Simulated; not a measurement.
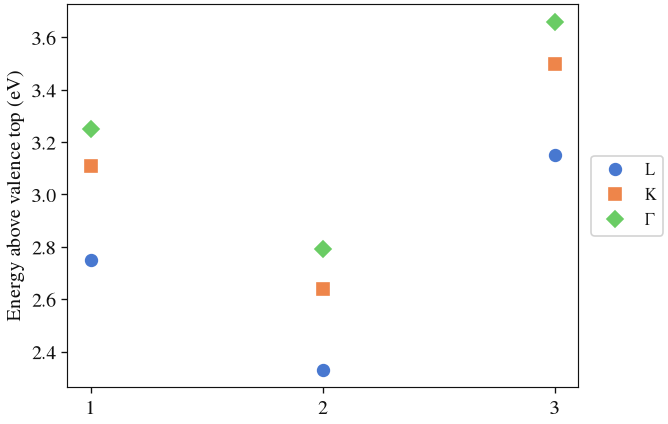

Lowest conduction level at each named k point, counted from the valence-band top at A, by several methods on one cell of Ba$_{2}$H$_{3}$I, space group P-3m1 (No. 164), 6 atoms in the cell, relaxed with r2SCAN; a = 4.510 Å, c = 8.100 Å (hexagonal axes). All runs are without spin-orbit coupling and carry no moments. The names follow the standardised cell of this lattice; in reduced coordinates of the cell that was run, L is (0.5, 0, 0.5), K is (0.333, 0.333, 0) and A is (0, 0, 0.5).

> Which column is which method? They are r2SCAN, HSE06 and PBE.

1 is r2SCAN; 2 is PBE; 3 is HSE06.

| method | program | L (eV) | K (eV) | Γ (eV) |
| --- | --- | --- | --- | --- |
| PBE | unnamed code | 2.33 | 2.64 | 2.79 |
| r2SCAN | unnamed code | 2.75 | 3.11 | 3.25 |
| HSE06 | unnamed code | 3.15 | 3.50 | 3.66 |

> Does HSE06 shift these levels rigidly from PBE?

The shifts are +0.82 eV at L, +0.86 eV at K and +0.87 eV at Γ, and at points that aren't plotted +0.86 eV (A), +0.86 eV (M) and +0.91 eV (H): over the named points that both runs hold, a spread of 0.09 eV on a mean of 0.86 eV, so one shift describes them well.

Settings. PBE: built-in PAW set, 6×6×4 k mesh, 420 eV cutoff, Fermi-Dirac smearing of 0.02 eV. r2SCAN: built-in PAW set, 6×6×4 k mesh, 500 eV cutoff, fixed occupations. HSE06: built-in PAW set, 6×6×2 k mesh, 420 eV cutoff, fixed occupations.

Spin-orbit coupling is left out, which matters for I. The cell comes from a database of computed structures, and whether it is the stable form of this composition wasn't checked. LDA, GGA and most meta-GGA functionals understate gaps. r2SCAN and HSE06: the PAW data sets were made with another functional. HSE06: the k mesh is thin for exact exchange. The names follow the standardised cell of this lattice; in reduced coordinates of the cell that was run, A is (0, 0, 0.5), M is (0.5, 0, 0) and H is (0.333, 0.333, 0.5).

Wall times with 6 atoms in the input: PBE single point, 2.2 s; r2SCAN single point, 4.7 s; HSE06 single point, 84 s. They ran on 4 threads of Arm Neoverse V1. Launch command: `dft run input.yaml --threads 4 --pin off --max-ram 4608MiB --backend cpu --events-out ev --progress --plain --runs-dir out`. The times give a sense of scale, and aren't a controlled comparison. The hosts were shared, and the program was a development build.
